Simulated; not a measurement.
## ZnSe: 8 runs along one coordinate

System: ZnSe (2 atoms in the cell).
Method: DFT PBE, scalar-relativistic, plane waves, PAW, no spin polarisation.

The 8 runs differ only in the geometry, by a strain of the cell at fixed fractional positions. Against run 5, the strain is εxx = −0.01 η, εxy = η and εyy = −0.01 η. The structure derives from an entry of the Crystallography Open Database.

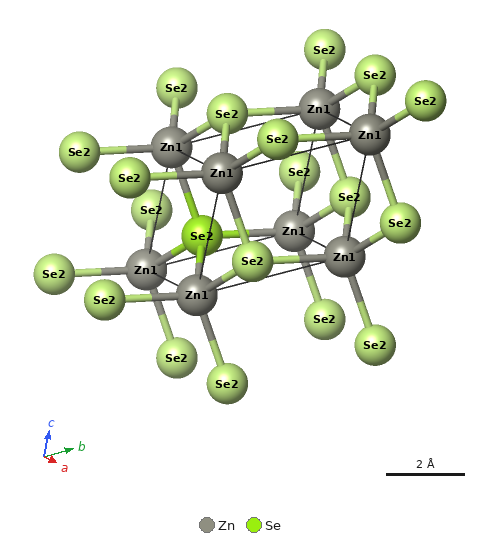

Figure 1. The structure of run 5 (ball-and-stick view of the reduced cell, seen slightly off an axis; neighbours outside the cell are drawn fainter; atoms are numbered from 1 in the order of the input). An atom can appear more than once, as a periodic image.

**Input of run 5**
```yaml
crystal:
  lattice:
    - [0.0214944011, 2.8659201414, 2.8659201414]
    - [2.8659201414, 0.0214944011, 2.8659201414]
    - [2.8874145425, 2.8874145425, 0.0]
  atoms:
    - { symbol: Zn, position: [0.0, 0.0, 0.0] }
    - { symbol: Se, position: [0.75, 0.75, 0.75] }
basis:
  ecutwfc: 420
kpoints:
  mp_grid: { grid: [8, 8, 8] }
hamiltonian:
  xc: pbe
scf:
  occupations: { method: gaussian, width: 0.05 }
output:
  forces: true
  stress: true
  eigenvalues: true
```

Command:
```bash
dft run input.yaml --threads 1 --pin off --max-ram 2560MiB --backend cpu --events-out ev --progress --plain --runs-dir out
```

Run 7 differs from it as follows:
```diff
-    - [0.0214944011, 2.8659201414, 2.8659201414]
-    - [2.8659201414, 0.0214944011, 2.8659201414]
-    - [2.8874145425, 2.8874145425, 0.0]
+    - [0.0429888021, 2.8659201414, 2.8659201414]
+    - [2.8659201414, 0.0429888021, 2.8659201414]
+    - [2.9089089435, 2.9089089435, 0.0]
```

**Results, with one run withheld**

| run | strain parameter η (%) | free energy per atom, from the lowest run given (meV) | pressure (GPa) | gap on the mesh (eV) |
| --- | --- | --- | --- | --- |
| 1 | −2.7502 | 5.96 | 0.17 | 1.08 |
| 2 | −1.7501 | 1.41 | 0.07 | 1.12 |
| 3 | −0.5000 | 0.00 | 0.03 | 1.15 |
| 4 | −0.2500 | 0.28 | 0.04 | 1.14 |
| 5 | 0.0000 | 0.75 | 0.05 | 1.13 |
| 6 | 0.5000 | 2.27 | 0.09 | 1.11 |
| 7 | 0.7500 | ? | ? | ? |
| 8 | 1.0001 | 4.54 | 0.14 | 1.09 |

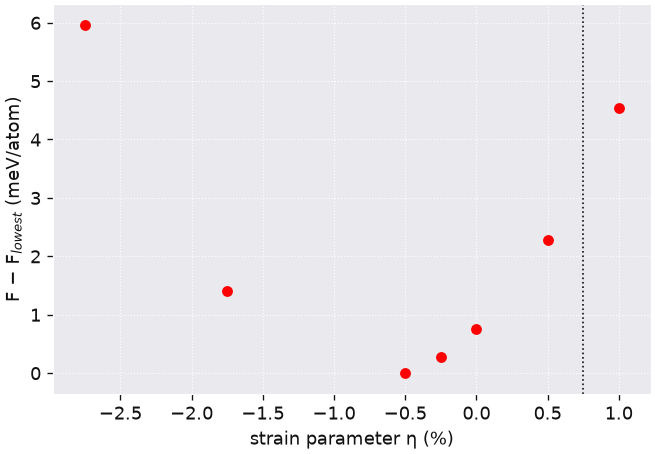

Figure 2. Free energy per atom of the runs given; the dotted line marks run 7.

Fit the runs given and predict run 7.

A cubic polynomial in the coordinate, fitted to the 7 runs given, misses them by under 0.01 meV per atom. With x = η + 0.5357, it reads F = −0.029836 + 0.65321 x + 1.5138 x² − 0.0011493 x³ (meV per atom). At run 7 it gives 3.31 meV per atom, and the run itself gives 3.30. The fit has its minimum at η = −0.7514 %. The gap on the mesh lies between 1.08 eV (run 1) and 1.15 eV (run 3); run 7 has 1.10 eV. These are gaps of this functional on this mesh, which can miss the band edges; they aren't the measured gap.

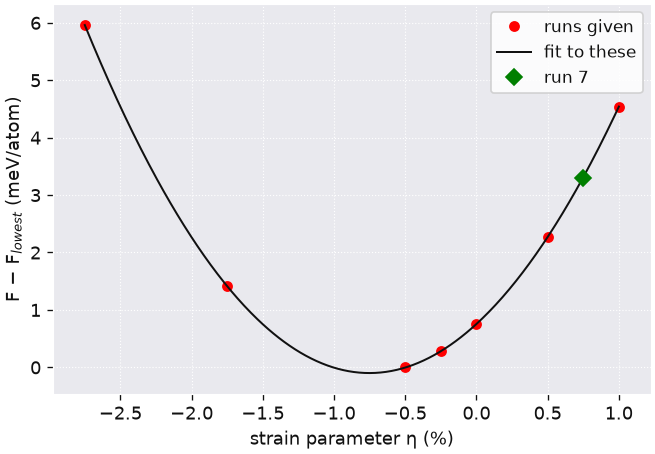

Figure 3. The fit and the withheld run.

**Output, shortened to warnings, some set-up lines, iterations and results (run 7)**
```
Basis set: ecut = 420 eV, 933 PW (Γ), exchange–correlation on 60×60×60 points (8 copies of the dense FFT grid, shifted against one another)
Symmetry: 4 space group operations
k-points: 95 of 512 (time reversal used)
Initial density: superposition of atomic densities (neutral atoms: chi_scale 0, normalization atom), corrected by the library's trained network
[...]
SCF iter   1: F=—  HF=-8789.529756 eV  |F-HF|=—  |Δ(HF+E_count)|=         —  Δρ=7.95e-4  dr2=4.99e-4  ethr=1.77e-3  ⟨swp⟩=5.9  Hψ=8637  notcnv=0
SCF iter   2: F=—  HF=-8789.529532 eV  |F-HF|=—  |Δ(HF+E_count)|=   2.25e-4  Δρ=4.21e-4  dr2=4.37e-5  ethr=1.78e-6  ⟨swp⟩=2.1  Hψ=3037  notcnv=0
SCF iter   3: F=—  HF=-8789.529551 eV  |F-HF|=—  |Δ(HF+E_count)|=   1.87e-5  Δρ=1.86e-4  dr2=1.12e-5  ethr=1.56e-7  ⟨swp⟩=2.0  Hψ=2470  notcnv=0
SCF iter   4: F=—  HF=-8789.529553 eV  |F-HF|=—  |Δ(HF+E_count)|=   2.76e-6  Δρ=7.73e-5  dr2=1.27e-6  ethr=3.99e-8  ⟨swp⟩=2.0  Hψ=2470  notcnv=0
SCF iter   5: F=-8789.529558 eV  HF=-8789.529558 eV  |F-HF|=9.30e-8  |Δ(HF+E_count)|=   4.94e-6  Δρ=8.94e-6  dr2=2.88e-8  ethr=4.53e-9  ⟨swp⟩=2.0  Hψ=2565  notcnv=0
SCF iter   6: F=-8789.529558 eV  HF=-8789.529558 eV  |F-HF|=3.24e-9  |Δ(HF+E_count)|=   1.09e-7  Δρ=2.78e-6  dr2=2.50e-9  ethr=1.03e-10  ⟨swp⟩=2.9  Hψ=6305  notcnv=0
SCF 1 converged in 6 iterations: F = -8789.529558 eV  dr2 = 2.50e-9
SCF converged after 6 iterations
Free energy (F): -8789.529558 eV
Harris-Foulkes:  -8789.529558 eV  (|F-HF|=3.24e-9)
Internal energy: -8789.529558 eV  (E = F + TS)
E sigma→0 (E₀):  -8789.529558 eV
Fermi energy:    6.929121 eV
--- Per-component energies (eV) ---
  E_band       = -391.541213
  E_kinetic    = 249.369092
  E_local      = -4442.106479  (includes V_loc(G=0)·N_el)
  E_nonlocal   = 18.681757
  E_hartree    = 2055.528051
  E_xc         = -241.046088
  E_vxc        = -149.677039  (∫ρ·V_xc dr)
  E_paw        = -3739.752836  (= ΣΔE_a)
  E_vpaw       = -178.861634  (= ΣTr[D̂ρ^β])
  E_aug_tail   = -0.000929  (compensation charges beyond the density's cutoff)
  E_ewald      = -2690.202125
  E_smearing   = -0.000000  (= −TS)
  E_closure    = -0.000000  (closes the sum)
  Σ components = -8789.529558   (vs F -8789.529558, Δ=0.00e0)
--- Forces (eV/Å), atoms counted from 1 ---
  atom   1  Zn     0.00000000    -0.00000000    -0.13758223
  atom   2  Se    -0.00000000     0.00000000     0.13756350
  max |Σ_I F_I| component: 1.87e-5 eV/Å
--- Stress (GPa, compression-positive) ---
        0.121050      -1.543436      -0.000000
       -1.543436       0.121050      -0.000000
       -0.000000      -0.000000       0.089869
  P = ⅓ Tr σ = 0.1107 GPa (1.107 kbar)
```

Time and hardware: 8 timed runs behind this (PBE single point; inputs of 2 atoms) needed 1.9 to 2.2 s of wall time each (median 2.1 s), on one thread of AMD EPYC 9R45 (Zen 5). The hosts were shared, and the program was a development build.
